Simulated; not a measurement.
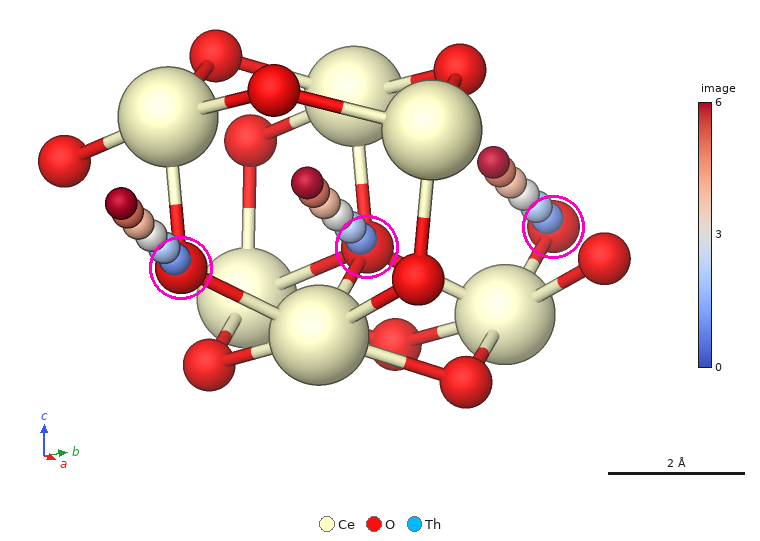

NEB run on a defect cell of composition Ce$_{4}$Th$_{2}$O$_{11}$ (17 atoms in the cell). Images are numbered from 0 (start) to 6 (end). The start is drawn whole; smaller spheres mark the moving atoms (O) in the later images, joined by lines and coloured by the number of the image. Style: ball-and-stick. Shown: the atoms within 4.2 Å of the middle of the path, slightly off an axis. The moving atom is ringed, with any periodic copies. Bonds to atoms that aren't drawn are left out.

All numbers below come from DFT PBE, scalar-relativistic, plane waves, PAW.

Input
```yaml
crystal:
  lattice:
    - [7.814767688, 0.0, 0.0]
    - [-1.953691922, 3.3838936712, 0.0]
    - [0.0, 0.0, 9.533352664]
  atoms:
    - { symbol: Ce, position: [0.1562079988, 0.6562079988, 0.6712988826] }
    - { symbol: Ce, position: [0.334882704, 0.334882704, 0.3239316751] }
    - { symbol: O, position: [-0.0039817997, -0.0039817997, 0.258400488] }
    - { symbol: O, position: [0.1635181915, 0.6635181915, 0.9200264708] }
    - { symbol: O, position: [0.3332928382, 0.3332928382, 0.0817383034] }
    - { symbol: O, position: [0.0165164734, 0.0165164734, 0.7427236436] }
    - { symbol: O, position: [0.1971018816, 0.6971018816, 0.4377377046] }
    - { symbol: Th, position: [-0.0015919755, -0.0015919755, 0.0051891869] }
    - { symbol: Ce, position: [0.6833953106, 0.6833953106, 0.6640082902] }
    - { symbol: Ce, position: [0.8252256915, 0.3252256915, 0.3379374075] }
    - { symbol: O, position: [0.5016744262, 0.0016744262, 0.243567481] }
    - { symbol: O, position: [0.668905304, 0.668905304, 0.9095573757] }
    - { symbol: O, position: [0.8362678687, 0.3362678687, 0.5841651719] }
    - { symbol: O, position: [0.8314236537, 0.3314236537, 0.0838441615] }
    - { symbol: O, position: [0.4830169731, -0.0169830269, 0.7306972287] }
    - { symbol: O, position: [0.641480343, 0.641480343, 0.4282462791] }
    - { symbol: Th, position: [0.4993307839, -0.0006692161, -0.0045641211] }
basis:
  ecutwfc: 420
  ecutrho_ratio: 4
kpoints:
  mp_grid: { grid: [4, 4, 2] }
hamiltonian:
  xc: pbe
scf:
  occupations: { method: gaussian, width: 0.05 }
output:
  forces: true
  stress: false
  eigenvalues: true
neb:
  images: 5
  climbing: immediate
  f_tol: 0.08
  max_iterations: 30
  order_check: false
  final_atoms:
    - { symbol: Ce, position: [0.16131025, 0.66131025, 0.67366292] }
    - { symbol: Ce, position: [0.33999065, 0.33999065, 0.32629664] }
    - { symbol: O, position: [0.0131814, 0.0131814, 0.26690193] }
    - { symbol: O, position: [0.16290224, 0.66290224, 0.91585624] }
    - { symbol: O, position: [0.33267343, 0.33267343, 0.07756704] }
    - { symbol: O, position: [-0.00547882, -0.00547882, 0.75402867] }
    - { symbol: O, position: [0.29909084, 0.29909084, 0.55985622] }
    - { symbol: Th, position: [-0.00313277, -0.00313277, 0.00216163] }
    - { symbol: Ce, position: [0.6709683, 0.6709683, 0.65966035] }
    - { symbol: Ce, position: [0.81280283, 0.31280283, 0.3335878] }
    - { symbol: O, position: [0.47968137, -0.02031863, 0.25487153] }
    - { symbol: O, position: [0.66476943, 0.66476943, 0.91375272] }
    - { symbol: O, position: [0.85471288, 0.35471288, 0.56934915] }
    - { symbol: O, position: [0.82729791, 0.32729791, 0.08803933] }
    - { symbol: O, position: [0.50017369, 0.00017369, 0.73919714] }
    - { symbol: O, position: [0.65992919, 0.65992919, 0.41343133] }
    - { symbol: Th, position: [0.49778278, -0.00221722, -0.0075965] }
```

Command:
```bash
dft run input.yaml --threads 8 --pin off --max-ram 12288MiB --backend cpu --events-out ev --progress --plain --runs-dir out
```

Q: What moves, how far, and at what cost in energy?

A: It is a vacancy jump: a nearby atom moves into the empty site and leaves its own site empty. An O atom travels furthest, 2.38 Å from end to end, along [1 −3 1], on a straight line. At the highest image its nearest neighbour (Ce) is 2.13 Å away, against 2.24 Å at the start, and the surrounding atoms stand up to 0.12 Å off the mean of their end positions. The two ends have the same energy, and the highest point, image 3, lies 0.63 eV above the start. The band converged in 5 iterations. The largest component of the band force went from 2.3 to 0.039 eV/Å. The climbing image converged on the top of the path. Its curvatures weren't checked.

Limits of the set-up: the k-point mesh is coarse for a cell with partly filled bands; the periodic images lie only 3.9 Å apart, so the values are limited by the cell's size; 4f states are treated without a Hubbard U.

The run took 9.7 min on 8 threads of Arm Neoverse V1, with other jobs on the host, peak memory 3.3 GiB.
